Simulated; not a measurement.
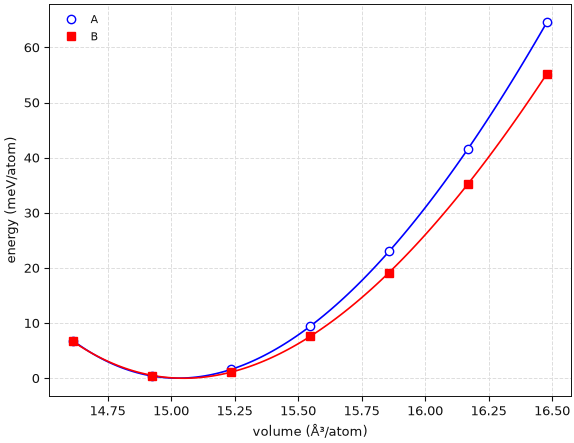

The figure compares two calculations of the energy against volume, each curve from its own zero. The first is for Pd, space group Im-3m (No. 229).

The cell holds 1 atom.

Computed with an electronic-structure code: plane-wave DFT, no spin polarisation; energies at scaled volumes of the given cell, shape and fractions fixed, counted from the fit's minimum, third-order Birch-Murnaghan fit. Level: r2SCAN.

k mesh 12×12×12; occupations Fermi–Dirac; smearing width 0.05 eV; potentials built-in PAW; wave cutoff 500 eV; density cutoff 2000 eV.

In the second, the level changes from r2SCAN to HSE06. The second calculation uses wave cutoff 420.0 eV and k mesh 8×8×8.

Which of A and B is the second calculation, and what did the change do?

B. The equilibrium volume hardly changes (15.03 and 15.05 Å³/atom) and the bulk modulus falls from 180 to 159 GPa (−12 %).

For HSE06, limits of the calculation: coarse k mesh.

V0 and the bulk modulus come from third-order Birch–Murnaghan fits.

Run times: 16 timed runs behind this took 5.9 to 84 s of wall time each (median 10 s), on 2 threads of AMD EPYC 7R13 (Zen 3) or Intel Xeon at 2.5 GHz (Skylake/Cascade Lake), plus one NVIDIA H100 GPU for 7 of the runs. The hosts were shared, so the times are rough. The program was a development build.
